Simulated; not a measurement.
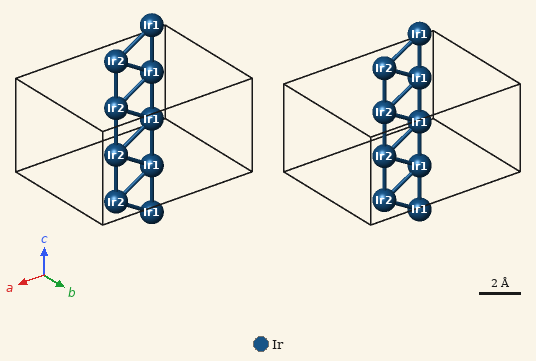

Two geometries of a wire of composition Ir, drawn at one scale. One is the start of a relaxation, the other its converged end. Style: ball-and-stick. Shown: the 2 repeat of the cell, with the vacuum cut short, from a free direction.

Level of theory: DFT PBEsol, scalar-relativistic, plane waves, PAW. Settings: plane-wave cutoff 420 eV; k-point mesh 1 × 1 × 25; occupations gaussian; smearing width 0.05 eV; collinear spin; cell relaxed at fixed a, b, alpha, beta, gamma; force threshold 0.01 eV/Å; at most 45 steps.

Which of the two is the end point?

The right one is the relaxed one. Case: strip chain of atoms. The largest moves relative to the layer's centre, 0.013 Å, are those of Ir1 and Ir2. Along the periodic axis the drawn cell goes c 5.168 → 4.858 Å (−6.0 %). Among the contacts that change: Ir1–Ir1 2.584 → 2.429 Å, Ir1–Ir2 2.546 → 2.484 Å. Bond angles that change, for instance: Ir2–Ir1–Ir2 61.0° → 58.5°. After 6 accepted moves (7 points after the start) the energy has fallen by 0.228 eV per cell of the calculation. Largest force component: 1.4 eV/Å at the start, 0.0015 eV/Å at the end. The SCF was repeated once at an unchanged geometry on a basis and grid sized afresh for the cell, which shifted the energy by 1.5 meV per cell of the calculation at most. The program noted that the starting moments weren't kept. The run may lie on a higher electronic state than the lowest, so the end point isn't shown to be the ground-state structure.

Limits of the set-up: the k-point mesh may be coarse for a cell with partly filled bands.

Time and hardware: the PBEsol cell relaxation behind this (2 atoms in its input) took 2.3 min of wall time on 2 threads of AMD EPYC (Zen 3), with a peak memory of 0.61 GiB. The command was `dft run input.yaml --threads 2 --pin off --max-ram 5120MiB --backend cpu --events-out ev --progress --plain --runs-dir out`. The host was shared with other jobs. The program was a development build.
